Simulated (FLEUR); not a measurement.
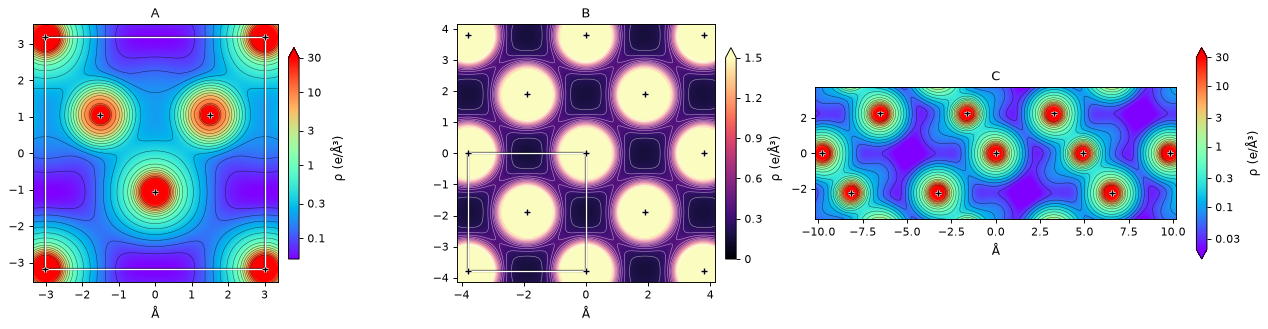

The total electron density of 3 systems, each on a plane through atoms (crosses mark nuclei in the plane).

These are results of Kohn-Sham DFT of a periodic cell, PBEsol, all-electron (FLEUR MaX-R8.1 (later development tree)), not measurements.

System 1: NiI2, the (110) plane of the conventional cell. Space group R-3m; not relaxed (largest force 1.0 eV/Å); spin-polarised.

System 2: Rh, the (001) plane of the conventional cell. Space group Fm-3m.

```
Rh
1.0
     3.79570    0.00000    0.00000
     0.00000    3.79570    0.00000
     0.00000    0.00000    3.79570
Rh
4
Direct
  0.00000 0.00000 0.00000
  0.50000 0.50000 0.00000
  0.50000 0.00000 0.50000
  0.00000 0.50000 0.50000
```

System 3: TiAs, the (110) plane of the conventional cell. Space group P6₃/mmc; a structure from a database of computed crystals, not necessarily the ambient phase.

```
CELL_PARAMETERS angstrom
3.68019 0.00000 0.00000
-1.84009 3.18714 0.00000
0.00000 0.00000 6.02367
ATOMIC_POSITIONS crystal
As 0.33333 0.66667 0.25000
As 0.66667 0.33333 0.75000
Ti 0.00000 0.00000 0.00000
Ti 0.00000 0.00000 0.50000
```

Match each panel to its system.

Panel A is system 3, TiAs: the plane holds As and Ti. Ti–As (2.60 Å): ρ at the midpoint is about 0.35 e/Å³. Panel B is system 2, Rh: the plane holds Rh. Rh–Rh (2.68 Å): ρ is about 0.38 e/Å³ halfway. Panel C is system 1, NiI2: the plane holds I and Ni. Ni–I (2.78 Å): ρ at the midpoint is about 0.33 e/Å³, with its minimum of 0.28 e/Å³ about 1.2 Å from Ni.

Wall times: PBEsol band structure, 23 s on one thread; PBEsol single point (2 runs, 3 to 4 atoms), 3.4 to 12 min each on 1 to 4 threads or MPI ranks. They ran on various Arm Neoverse and Intel Xeon processors. Launch command of the longest: `inpgen -f crystal.txt -profile fastHighL; mpirun -n 4 fleur_MPI -pe_per_kpt 1`. The times give a sense of scale, and aren't a controlled comparison. The hosts were shared with other jobs, which can slow a run.
